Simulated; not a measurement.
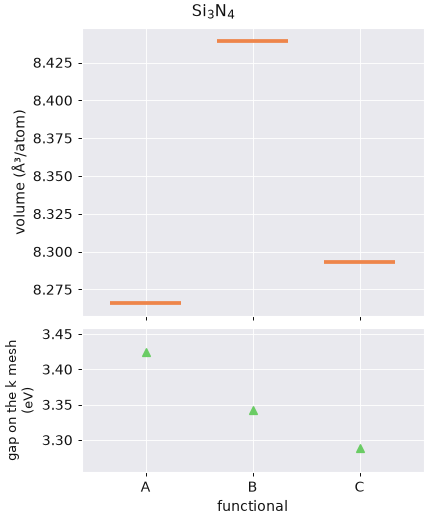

The picture above shows the volume by functional, with the gap on the k mesh below, for Si₃N₄, space group Fd-3m (No. 227). The labels are replaced by letters. In alphabetical order the cases are: PBE; PBE+D3(BJ); PBEsol.

The cell holds 14 atoms.

How it was computed, with an electronic-structure code: volume and cell lengths of one structure relaxed by several density functionals; plane waves with PAW datasets, Γ-centred k mesh. All runs: no spin polarisation.

| setting | value |
| --- | --- |
| occupations | Gaussian |
| smearing width | 0.02 eV |

The space group named is that of the starting cell.

**Which letter stands for which functional?**

A: PBE+D3(BJ) (8.27 Å³/atom); B: PBE (8.44 Å³/atom); C: PBEsol (8.29 Å³/atom).

Cost: 3 of the runs behind this (inputs of 14 atoms) took 16 to 29 s of wall time each, on 4 threads of Intel Xeon at 2.5 GHz (Skylake/Cascade Lake). The hosts were shared, so the times are rough. The program was a development build.
